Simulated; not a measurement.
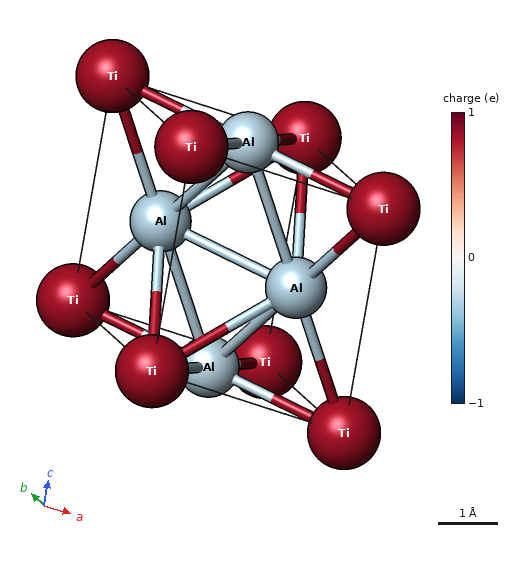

A ball-and-stick picture of a crystal structure, seen slightly off an axis. The cell (the run's own, in a reduced setting) is drawn as a box. The atoms of this TiAl$_{3}$ cell are coloured by their Bader charge.

Computational set-up: DFT PBE, scalar-relativistic, plane waves, PAW, E_cut = 420 eV, k-points about 0.13 Å⁻¹ apart, Gaussian smearing of 0.1 eV, no spin polarisation.

> Interpret the colouring.

Most positive: Ti; most negative: Al. Charges: about Ti +0.8 e; Al -0.3 e.

Provenance: a structure listed in the Materials Project. Earlier steps of the study may have refined or changed the cell and positions. The program was used for an electronic-structure calculation on it.

Time and hardware: the PBE single point behind this (4 atoms in its input) took 2.2 min of wall time on one thread of Intel Xeon at 2.7 GHz, with a peak memory of 1 GiB. The host was shared, so the time is rough. The program was a development build.
